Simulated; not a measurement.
## Bi2Pd: an electron-density study

Space group I4/mmm; the calculation finds a residual pressure of about −4 GPa at this fixed cell.

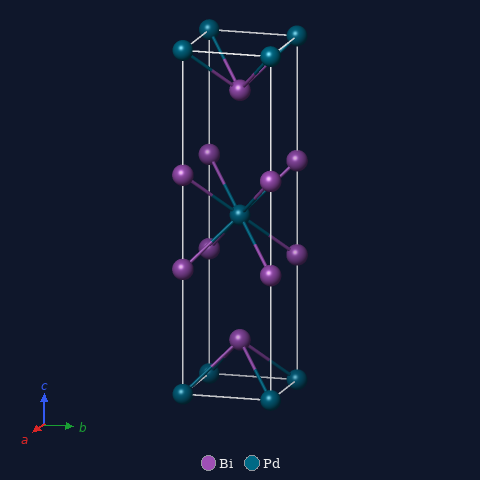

The conventional cell.

```xyz
6
Lattice="3.3620 0.0000 0.0000 0.0000 3.3620 0.0000 0.0000 0.0000 12.9830" Properties=species:S:1:pos:R:3 pbc="T T T"
Bi    0.0000    0.0000    4.7128
Bi    1.6810    1.6810   11.2043
Bi    1.6810    1.6810    1.7787
Bi    0.0000    0.0000    8.2702
Pd    0.0000    0.0000    0.0000
Pd    1.6810    1.6810    6.4915
```

The calculation used DFT LDA, scalar-relativistic, plane waves, PAW.

Core electrons are frozen (PAW), so the maps are meaningful between the atoms, not at the nuclei.

### 1. Bonding charge

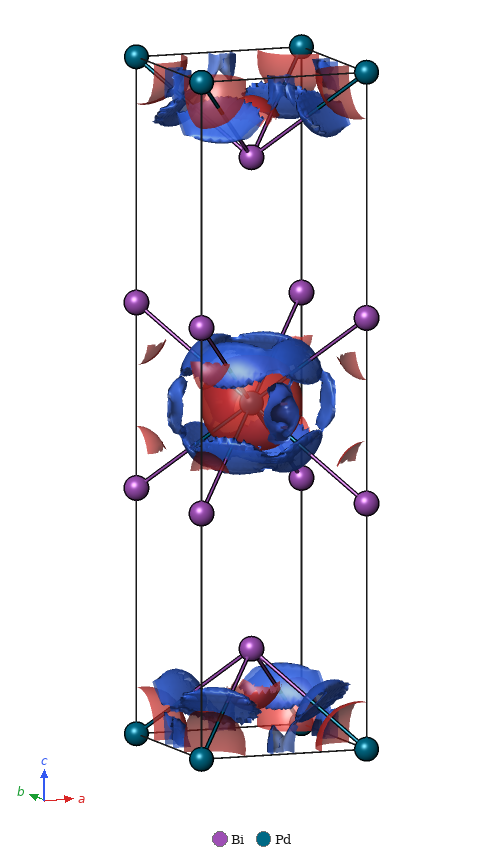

Bonding charge density, ρ(crystal) − Σ ρ(neutral atoms): blue surfaces at +0.03 and red ones at −0.03 e/Å³, in the conventional cell seen slightly off an axis (the regions close to the nuclei are left out). Cores are masked to 0.9 Å (Bi) and 0.9 Å (Pd).

Q: Read the map: where is density gained and where lost?

A: Bi–Pd (2.97 Å): Δρ is +0.03 e/Å³ at the midpoint.
- Bi–Bi (3.36 Å): Δρ is +0.006 e/Å³ at the midpoint.
- Pd–Pd (3.36 Å): Δρ is +0.03 e/Å³ at the midpoint.
- Over the whole cell, outside the masked cores, the largest gain, 0.04 e/Å³, lies 1.4 Å from a palladium nucleus and 1.6 Å from a bismuth one, and the largest loss lies at the edge of the masked core of Pd.
- The rearranged charge, half the integral of |Δρ|, is about 0.20 e an atom.
- Bader charges: Bi +0.24 and Pd −0.49 e. Among metals such charges hang on how the charge between the atoms is shared out.

### 2. One group of states

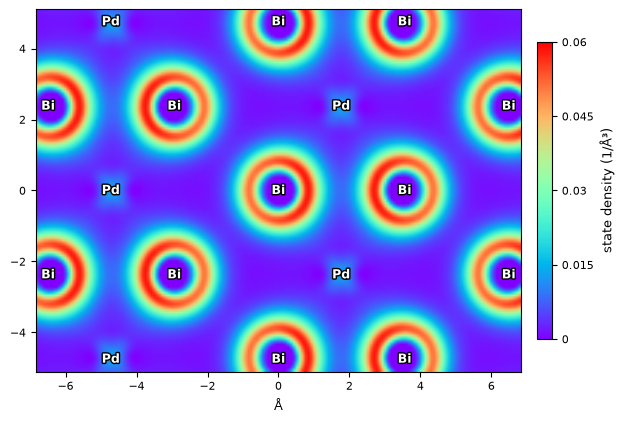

Density of the Kohn–Sham states from −13.7 to −9.1 eV about the Fermi level (a separate group of bands), scaled to one electron a cell: a map on the (110) plane of the conventional cell.

Q: What is the character of these states?

A: Projected on a minimal set of atomic orbitals (Löwdin), they are Bi 6s (85 %) and Bi 6p (10 %). At the bottom of an sp band the diffuse p orbitals of such a set take a share of s-like charge between the atoms, so the p share there is overstated.
In space (atomic cells sized by Bader volumes) the density divides as Bi about 90 % and Pd about 10 %.
The group holds 4 electrons when full, in the cell of the calculation (3 atoms).

### 3. Moving an atom

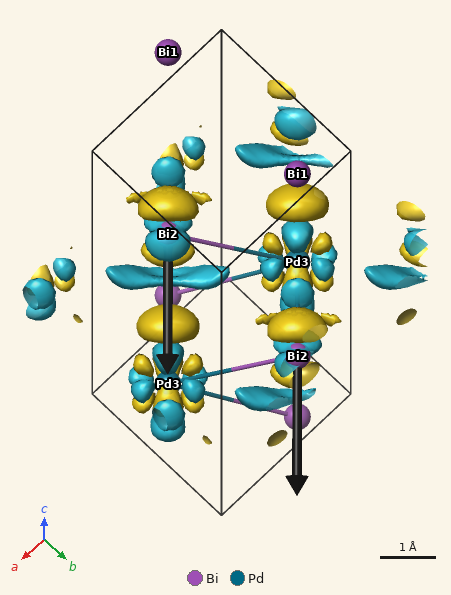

Bi2 was moved by 0.10 Å roughly along [1 1 0] in the axes of the cell drawn (arrow, not to scale). Change of the density less the rigid motion of the neutral atom's own density: yellow surfaces at +0.004 and cyan ones at −0.004 e/Å³, in the cell of the calculation (origin moved) seen along [111].

Q: How do the electrons respond beyond following the atom?

A: About 0.04 e is rearranged in the cell. Outside the cores the largest gain, 0.008 e/Å³, lies 1.2 Å from a palladium nucleus and 1.7 Å from a bismuth one, and the largest loss lies at the edge of the masked core of Pd.

Q: What restoring force does the calculation give for this move?

A: The force on it changes by 0.12 eV/Å along the move, against it: a stiffness of about 1.2 eV/Å² for this sublattice shift.

Time and hardware: 3 timed runs behind this (inputs of 3 atoms) took 21 s to 2.8 min of wall time each, on one thread of Arm Neoverse N1. Launch command: `dft run input.yaml --threads 1 --pin off --max-ram 2560MiB --backend cpu --events-out ev --progress --plain --runs-dir out`. The hosts were shared, so the times are rough. The program was a development build.
